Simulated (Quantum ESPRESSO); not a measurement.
**Single-point calculation of Mo3Si (part 2 of 2)**

Mo3Si (8 atoms in the cell); Kohn-Sham DFT of a periodic cell, LDA, GBRV 1.5 LDA, no spin polarisation (Quantum ESPRESSO 7.5); cutoff 612.26 eV, 6×6×6 k-mesh, fermi-dirac of 0.05 eV. The structure derives from an entry of the Crystallography Open Database. The volume is scaled by 1.02.

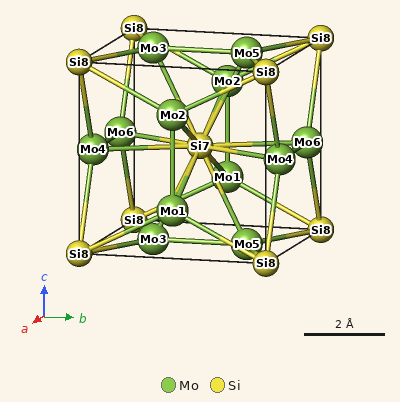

The structure (ball-and-stick view of the cell of the calculation, seen slightly off an axis; atoms are numbered from 1 in the order of the input).

The program's output, continued
```
   -41.8608 -41.8103 -41.7378 -41.5783 -41.5148 -41.4915 -17.0912 -16.9484
   -16.5445 -16.1591 -16.1420 -16.0534 -15.8522 -15.8247 -15.7407 -15.7034
   -15.6317 -15.6247 -15.6104 -15.5825 -15.5689 -15.4362 -15.0072 -14.8460
     9.5815  10.2491  13.4292  13.7974  14.2636  14.3777  14.6454  14.8262
    15.3914  15.5276  15.7432  15.9278  15.9474  16.4720  16.6070  17.1645
    17.1646  17.2491  17.8132  17.9689  18.9098  19.7045  19.9312  20.2642
    20.5744  20.7749  20.9534  21.1462  21.2396  21.4761  21.7601  21.8206
    22.1294  22.4733  22.6713  23.1205

          k = 0.0000 0.1667-0.5000 (  4092 PWs)   bands (ev):

   -41.8432 -41.8230 -41.6621 -41.6604 -41.5149 -41.4915 -17.0884 -16.9522
   -16.1646 -16.1508 -16.0108 -15.9985 -15.9566 -15.9100 -15.8295 -15.7658
   -15.7248 -15.6428 -15.6151 -15.5896 -15.5779 -15.5655 -15.0072 -14.8463
    10.0165  10.0220  13.3424  13.3723  14.2770  14.5448  14.7615  14.8131
    15.4112  15.7422  16.1822  16.1989  16.2528  16.5159  16.9342  17.0898
    17.1146  17.1151  17.5623  17.7855  19.2670  19.4118  19.6237  19.8862
    20.0068  20.1576  20.8169  21.0488  21.3210  21.3271  21.7469  21.7924
    22.1743  22.3498  22.7606  22.8578

          k = 0.0000 0.3333 0.3333 (  4108 PWs)   bands (ev):

   -41.8453 -41.7749 -41.7279 -41.5874 -41.5696 -41.4915 -17.0906 -16.6203
   -16.5169 -16.1174 -16.0685 -16.0540 -15.8750 -15.8634 -15.7789 -15.7135
   -15.6684 -15.6505 -15.5867 -15.5672 -15.5504 -15.4511 -15.4070 -14.8466
     9.9236  10.3072  13.3395  13.5332  14.3527  14.6487  14.8359  15.1417
    15.3364  15.6891  15.7295  15.7666  16.4097  16.5102  16.7690  17.3983
    17.4211  17.5992  17.6178  17.9953  18.5559  19.0936  19.4929  19.5656
    20.1436  20.2796  20.5259  20.8459  20.9687  21.3281  21.8019  21.8774
    21.9582  22.0595  22.6977  23.4058

          k = 0.0000 0.3333-0.5000 (  4110 PWs)   bands (ev):

   -41.8396 -41.7638 -41.6658 -41.6611 -41.5765 -41.4915 -17.0914 -16.5803
   -16.1493 -16.0913 -16.0081 -16.0052 -15.9637 -15.8837 -15.8717 -15.8254
   -15.7281 -15.6729 -15.6371 -15.5713 -15.5582 -15.5466 -15.4248 -14.8470
    10.2276  10.2351  13.1634  13.4233  14.4715  14.8820  14.9392  15.1595
    15.2688  15.7226  15.7352  15.8278  16.3037  16.5955  17.5312  17.5334
    17.5543  17.5939  17.7140  17.9111  18.8304  18.8628  19.1763  19.2468
    19.2925  19.7231  20.3093  20.6819  20.8194  21.4325  21.5073  21.8138
    22.0126  22.0630  22.7550  23.6026

          k = 0.0000-0.5000-0.5000 (  4116 PWs)   bands (ev):

   -41.8377 -41.7040 -41.6678 -41.6678 -41.6312 -41.4915 -17.0928 -16.1428
   -16.1428 -16.0810 -16.0423 -15.9409 -15.9399 -15.9399 -15.8887 -15.8887
   -15.8673 -15.6887 -15.6687 -15.6687 -15.5535 -15.5535 -15.5382 -14.8473
    10.3520  10.3520  12.9576  13.4733  15.0221  15.0221  15.1164  15.1195
    15.2857  15.4111  15.4111  15.6399  16.1384  17.0654  17.7702  17.7702
    18.0252  18.0252  18.1564  18.3682  18.3682  18.4520  18.5615  18.7516
    19.1129  19.4513  20.0611  20.2685  20.2685  21.0736  21.7201  21.8273
    21.8273  22.3461  22.7284  23.7059

          k = 0.1667 0.1667 0.1667 (  4073 PWs)   bands (ev):

   -41.8729 -41.7869 -41.7869 -41.5170 -41.5170 -41.5112 -16.9910 -16.9910
   -16.8356 -16.1483 -16.1358 -16.1358 -15.8707 -15.7393 -15.7393 -15.6553
   -15.6402 -15.6402 -15.6398 -15.5758 -15.5758 -15.0193 -15.0016 -15.0016
     9.3184  10.3276  13.8963  14.0808  14.0808  14.3464  14.3464  14.9376
    15.1647  15.1647  15.6642  15.8139  15.8139  16.0020  16.5077  17.2264
    17.3082  17.3082  17.8810  17.8810  19.4619  19.4619  20.5242  20.7042
    20.7042  21.1650  21.2787  21.2787  21.4206  21.5912  21.5912  22.0735
    22.0735  22.1510  22.1954  23.2103

          k = 0.1667 0.1667 0.3333 (  4111 PWs)   bands (ev):

   -41.8464 -41.8007 -41.7394 -41.5788 -41.5162 -41.5137 -16.9765 -16.9304
   -16.5515 -16.1298 -16.1237 -16.0486 -15.9168 -15.7725 -15.7557 -15.6970
   -15.6652 -15.6214 -15.6001 -15.5897 -15.5721 -15.4318 -15.0102 -15.0041
     9.7159  10.2914  13.5157  13.8312  14.2406  14.4555  14.6254  14.9064
    15.5147  15.5939  15.8052  15.8831  16.0133  16.5287  16.6001  17.0877
    17.2810  17.2862  17.7795  17.9158  18.7756  19.1249  19.8472  20.4249
    20.4536  20.7767  20.8497  20.9926  21.1003  21.3645  21.5032  21.7802
    22.1533  22.2961  22.6131  22.8433

          k = 0.1667 0.1667-0.5000 (  4108 PWs)   bands (ev):

   -41.8212 -41.8212 -41.6622 -41.6622 -41.5150 -41.5150 -16.9538 -16.9538
   -16.1456 -16.1456 -16.0006 -16.0006 -15.9490 -15.9490 -15.7960 -15.7960
   -15.6918 -15.6918 -15.5860 -15.5860 -15.5833 -15.5833 -15.0071 -15.0071
    10.1118  10.1118  13.4406  13.4406  14.3865  14.3865  14.8944  14.8944
    15.6745  15.6745  16.0605  16.0605  16.3911  16.3911  16.9424  16.9424
    17.3372  17.3372  17.7489  17.7489  19.0053  19.0053  19.3673  19.3673
    20.4104  20.4104  20.7711  20.7711  21.1608  21.1608  21.5951  21.5951
    22.3741  22.3741  22.4573  22.4573

          k = 0.1667 0.3333 0.3333 (  4116 PWs)   bands (ev):

   -41.8248 -41.7691 -41.7313 -41.5865 -41.5714 -41.5152 -16.9566 -16.6158
   -16.5288 -16.0943 -16.0594 -16.0403 -15.9544 -15.7842 -15.7809 -15.7126
   -15.6723 -15.6543 -15.5944 -15.5858 -15.5656 -15.4417 -15.4083 -15.0071
    10.0382  10.3667  13.4780  13.7039  14.3356  14.6330  14.7847  15.2008
    15.3347  15.7593  15.8496  15.9332  16.4826  16.5203  16.8098  17.2257
    17.4011  17.4914  17.6721  17.7270  18.4050  18.6145  19.4523  19.8568
    20.1547  20.4639  20.4703  20.9198  20.9527  21.0092  21.5170  21.7833
    21.9034  22.0278  22.3803  22.9003

          k = 0.1667 0.3333-0.5000 (  4100 PWs)   bands (ev):

   -41.8173 -41.7614 -41.6658 -41.6626 -41.5775 -41.5153 -16.9569 -16.5817
   -16.1379 -16.0991 -16.0196 -15.9927 -15.9770 -15.9100 -15.8152 -15.8137
   -15.7103 -15.6860 -15.6331 -15.5790 -15.5789 -15.5655 -15.4219 -15.0071
    10.3146  10.3188  13.3328  13.6007  14.5141  14.6678  15.0238  15.1835
    15.4292  15.7018  15.9019  16.0021  16.1978  16.6498  17.2386  17.3132
    17.5625  17.6773  17.8092  17.8225  18.3281  18.5909  18.8910  19.2427
    19.9134  19.9533  20.3598  20.5927  20.9015  21.1190  21.4637  21.6232
    21.7421  22.0934  22.4491  22.8143

          k = 0.1667-0.5000-0.5000 (  4112 PWs)   bands (ev):

   -41.8153 -41.6992 -41.6677 -41.6677 -41.6361 -41.5155 -16.9584 -16.1351
   -16.1351 -16.0819 -16.0578 -15.9948 -15.9948 -15.9013 -15.8610 -15.8308
   -15.8308 -15.6973 -15.6637 -15.6637 -15.5698 -15.5698 -15.5621 -15.0071
    10.4325  10.4325  13.1595  13.6917  14.9246  14.9613  14.9613  15.1517
    15.4857  15.4857  15.5519  15.9152  16.1179  16.9633  17.4612  17.7057
    17.7057  17.9182  17.9182  18.1553  18.3640  18.3640  18.4194  18.9705
    19.4900  19.5366  20.2297  20.2297  20.3576  21.0864  21.4459  21.6340
    21.6340  22.2154  22.4854  23.0785

          k = 0.3333 0.3333 0.3333 (  4095 PWs)   bands (ev):

   -41.7804 -41.7411 -41.7411 -41.5838 -41.5838 -41.5712 -16.6031 -16.6031
   -16.5355 -16.0829 -16.0382 -15.9897 -15.9897 -15.7845 -15.7283 -15.7283
   -15.7163 -15.6343 -15.6343 -15.5935 -15.5935 -15.4360 -15.4121 -15.4121
    10.3037  10.4877  13.7080  14.0635  14.0635  14.7408  14.7408  15.4845
    15.5371  15.5371  15.8634  16.4671  16.7494  16.7494  16.8412  16.8412
    17.2851  17.4776  17.5942  17.5942  18.1409  18.1409  19.3204  19.3204
    20.1989  20.5766  20.5766  20.6805  20.8899  21.0738  21.0738  21.5926
    21.5926  21.6871  22.1464  22.1464

          k = 0.3333 0.3333-0.5000 (  4110 PWs)   bands (ev):

   -41.7562 -41.7562 -41.6659 -41.6659 -41.5795 -41.5795 -16.5844 -16.5844
   -16.1108 -16.1108 -16.0431 -16.0431 -15.9078 -15.9078 -15.7838 -15.7838
   -15.6969 -15.6969 -15.6266 -15.6266 -15.6006 -15.6006 -15.4186 -15.4186
    10.5047  10.5047  13.7905  13.7905  14.5349  14.5349  15.1101  15.1101
    15.7448  15.7448  15.9993  15.9993  16.6206  16.6206  17.0470  17.0470
    17.6410  17.6410  17.7499  17.7499  18.0912  18.0912  18.7809  18.7809
    20.2677  20.2677  20.5240  20.5240  20.7504  20.7504  21.3514  21.3514
    21.5963  21.5963  21.9822  21.9822

          k = 0.3333-0.5000-0.5000 (  4104 PWs)   bands (ev):

   -41.7534 -41.6859 -41.6677 -41.6677 -41.6494 -41.5804 -16.5856 -16.1166
   -16.1166 -16.0837 -16.0756 -16.0524 -16.0524 -15.8569 -15.8177 -15.7616
   -15.7616 -15.7182 -15.6532 -15.6532 -15.6277 -15.6119 -15.6119 -15.4177
    10.6097  10.6097  13.7276  14.1430  14.6877  14.6877  14.7442  15.1215
    15.8531  15.8531  15.8558  15.9665  16.5459  16.6219  16.9821  17.5571
    17.5571  17.7917  17.7917  17.8861  18.1238  18.1238  18.3973  18.4054
    19.9765  20.3480  20.3480  20.4153  20.7405  20.9315  20.9376  21.3252
    21.3252  21.4062  21.9528  22.3191

          k =-0.5000-0.5000-0.5000 (  4032 PWs)   bands (ev):

   -41.6677 -41.6677 -41.6677 -41.6677 -41.6677 -41.6677 -16.0983 -16.0983
   -16.0831 -16.0831 -16.0831 -16.0831 -16.0831 -16.0831 -15.7195 -15.7195
   -15.7195 -15.7195 -15.7195 -15.7195 -15.6475 -15.6475 -15.6475 -15.6475
    10.7085  10.7085  14.5203  14.5203  14.5203  14.5203  14.5203  14.5203
    16.1598  16.1598  16.1598  16.1598  16.1598  16.1598  17.5246  17.5246
    17.5246  17.5246  18.0394  18.0394  18.0394  18.0394  18.0394  18.0394
    20.4579  20.4579  20.4579  20.4579  20.4579  20.4579  21.4054  21.4054
    21.4054  21.4054  21.4055  21.4055

     the Fermi energy is    19.2288 ev

!    total energy              =    -856.44970953 Ry
     estimated scf accuracy    <          7.0E-10 Ry
     smearing contrib. (-TS)   =      -0.00262369 Ry
     internal energy E=F+TS    =    -856.44708584 Ry

     The total energy is F=E-TS. E is the sum of the following terms:
     one-electron contribution =    -164.48883370 Ry
     hartree contribution      =     135.42288383 Ry
     xc contribution           =    -124.38949826 Ry
     ewald contribution        =    -702.99163771 Ry

     convergence has been achieved in   9 iterations

     Computing stress (Cartesian axis) and pressure

     negative rho (up, down):  1.016E-04 0.000E+00
          total   stress  (Ry/bohr**3)                   (kbar)     P=     -137.71
  -0.00093615   0.00000000   0.00000000         -137.71        0.00        0.00
   0.00000000  -0.00093615   0.00000000            0.00     -137.71        0.00
   0.00000000   0.00000000  -0.00093615            0.00        0.00     -137.71

=------------------------------------------------------------------------------=
   JOB DONE.
=------------------------------------------------------------------------------=
```

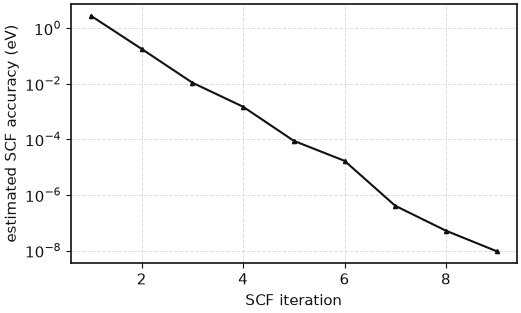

Convergence of the self-consistent field: estimated SCF accuracy against the iteration. The field takes 9 iterations in all.

This output came from the following input.

Input
```
&CONTROL
  calculation = 'scf'
  prefix = 'pwscf'
  outdir = './tmp'
  pseudo_dir = './pseudo'
  tstress = .true.
  disk_io = 'nowf'
/
&SYSTEM
  ibrav = 0
  nat = 8
  ntyp = 2
  ecutwfc = 45
  ecutrho = 360
  nbnd = 60
  occupations = 'smearing'
  smearing = 'fd'
  degauss = 0.00367493
/
&ELECTRONS
  conv_thr = 1.6d-09
  electron_maxstep = 120
  mixing_beta = 0.5
/
ATOMIC_SPECIES
Mo    95.9500 mo_lda_v1.uspp.F.UPF
Si    28.0850 si_lda_v1.uspp.F.UPF
CELL_PARAMETERS angstrom
   4.9213784270    0.0000000000    0.0000000000
   0.0000000000    4.9213784270    0.0000000000
   0.0000000000    0.0000000000    4.9213784270
ATOMIC_POSITIONS crystal
Mo     0.0000000000    0.5000000000    0.2500000000
Mo     0.0000000000    0.5000000000    0.7500000000
Mo     0.5000000000    0.2500000000    0.0000000000
Mo     0.7500000000    0.0000000000    0.5000000000
Mo     0.5000000000    0.7500000000    0.0000000000
Mo     0.2500000000    0.0000000000    0.5000000000
Si     0.5000000000    0.5000000000    0.5000000000
Si     0.0000000000    0.0000000000    0.0000000000
K_POINTS automatic
6 6 6 0 0 0
```

Command:
```bash
OMP_NUM_THREADS=1 mpirun -n 2 pw.x -nk 2 -in pw.in > pw.out
```

Key numbers

```tsv
quantity	value
outcome	converged
space group (tolerance 0.01 Å)	Pm-3n (223)
electrons treated	92
free energy	−11652.5919 eV
Fermi energy	19.229 eV
gap on the k-point mesh	none (metallic)
pressure	−13.77 GPa
hardware	2 threads of Intel Xeon (Sapphire Rapids), 128 GiB of memory available, shared host
wall time	46 s (CPU time 92 s)
peak memory	0.54 GiB
```

Remarks

Notes on the run: negative rho. The cell is under a tension of 13.8 GPa at this level, so it is not at its equilibrium volume.
